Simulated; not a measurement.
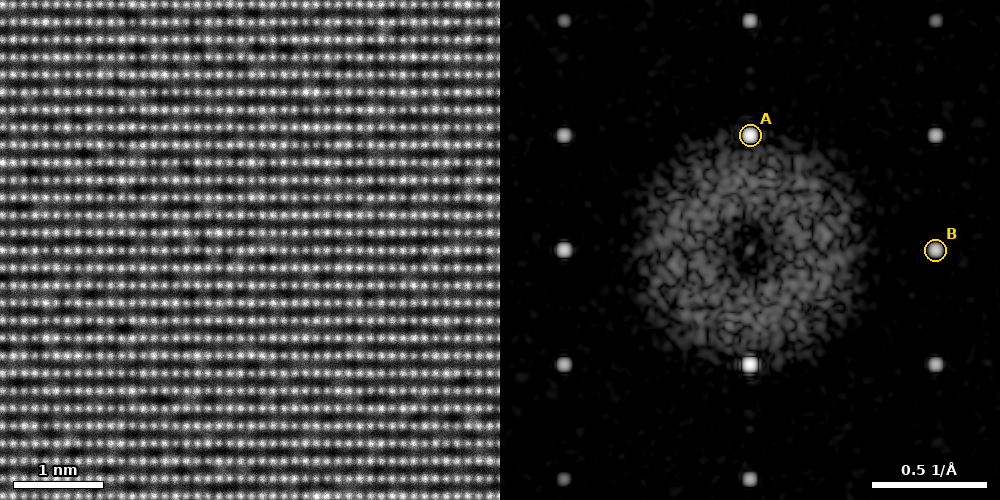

iDPC-like image of Co (P6_3/mmc, No. 194) along [210]. Simulated as the projected potential of neutral atoms (B = 0.3 Å²) blurred by a 0.59 Å probe, the thin-sample limit of integrated differential phase contrast. Shot noise and the speckle of an amorphous layer were added. Structure: the end point of a relaxation with DFT PBEsol, scalar-relativistic, plane waves, PAW.

The right panel is the modulus of the image's Fourier transform on a logarithmic scale.

a = 2.455 Å, b = 2.455 Å, c = 7.964 Å, α = 90.00°, β = 90.00°, γ = 120.00°

### Index the marked spots and give their plane spacings (the zone axis points at the viewer; indices equivalent by symmetry, or all signs reversed, are as good).

A: (0 0 -4), d = 1.99 Å; B: (1 -2 0), d = 1.23 Å. A and B enclose 90°, and every spot obeys the zone law hu + kv + lw = 0 for [210].

Time and hardware: the PBEsol cell relaxation behind this (4 atoms in its input) took 1.7 min of wall time on one thread (processor not recorded). The program was a development build.
